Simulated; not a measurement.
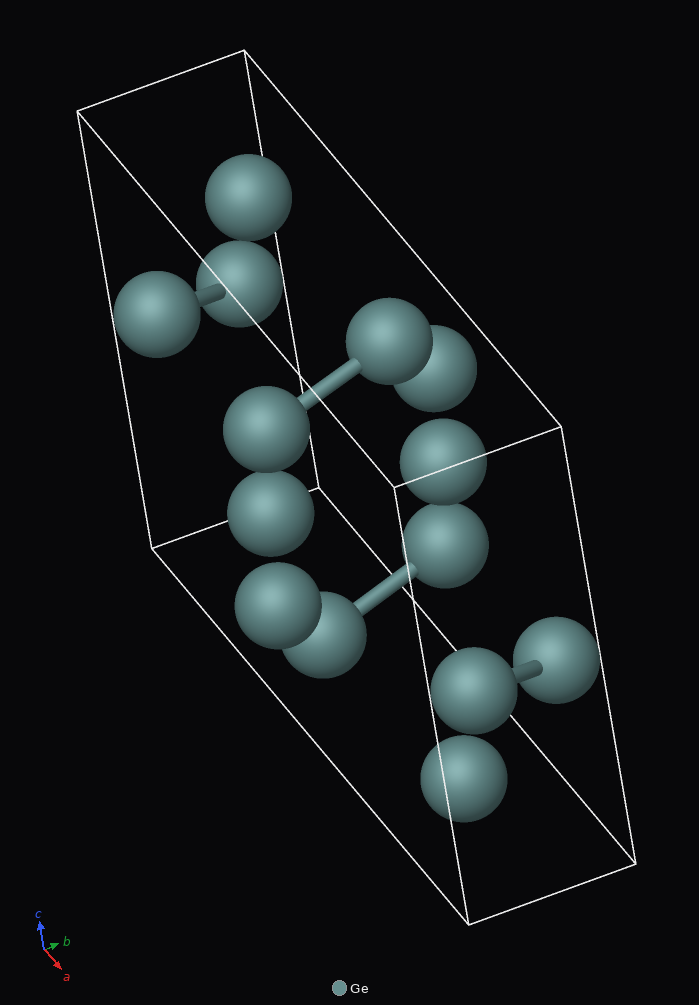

This ball-and-stick model is shown slightly off an axis. The lines enclose the simulation cell; boundary atoms appear with their images.

The program read this input:
```yaml
crystal:
  lattice:
    - [5.6712425758, 3.4139543204, 2.6992004905]
    - [-4.4843183044, 2.5225378446, 1.0114240168]
    - [-0.1785271777, -5.9149030991, 1.8240192085]
  atoms:
    - { symbol: Ge, position: [0.7133302393, 0.7100548807, 0.7126524947] }
    - { symbol: Ge, position: [0.2902101297, 0.2911653458, 0.2900987507] }
    - { symbol: Ge, position: [0.0203337911, 0.7193907226, 0.522402861] }
    - { symbol: Ge, position: [0.5210689043, 0.018791178, 0.7178961412] }
    - { symbol: Ge, position: [0.7152859498, 0.5190712168, 0.0169404975] }
    - { symbol: Ge, position: [0.9793118945, 0.2845962628, 0.4778985881] }
    - { symbol: Ge, position: [0.4771449996, 0.9778848897, 0.2827863999] }
    - { symbol: Ge, position: [0.2833140918, 0.4790455036, 0.9793242669] }
basis:
  ecutwfc: 500
kpoints:
  mp_grid: { grid: [6, 6, 6] }
hamiltonian:
  xc: r2scan
scf:
  occupations: { method: gaussian, width: 0.15 }
output:
  forces: true
  stress: true
  eigenvalues: true
```
Run as:
```sh
dft run input.yaml --threads 2 --pin off --max-ram 5120MiB --backend cpu --events-out ev --progress --plain --runs-dir out
```

Calculation details: unnamed code, DFT r2SCAN, scalar-relativistic, plane waves, PAW; wavefunction cutoff 500 eV, k-points on a 6×6×6 grid, Gaussian smearing of 0.15 eV, no spin polarisation.

Is it conducting or gapped at this level?

No gap: in this calculation bands cross the Fermi level.

Which way would the volume go on relaxing?

The computed pressure is 17.8 GPa (compressed: it would expand). The stress isn't hydrostatic: its largest component is 28.4 GPa in size.

It derives from a structure listed in the Materials Project. The cell was then strained or its atoms displaced on purpose. It was run through an electronic-structure code as a DFT input.

At this level of theory the run's own cell isn't at rest (compressed, at 18 GPa and forces up to 9.0 eV/Å), so its distances can differ from those at equilibrium, the more so the softer the solid.

Time and hardware: the r2SCAN single point behind this (8 atoms in its input) took 95 s on 2 threads of Intel Xeon Platinum 8175M (Skylake/Cascade Lake), with a peak memory of 1.5 GiB. The host was shared, and the program was a development build.
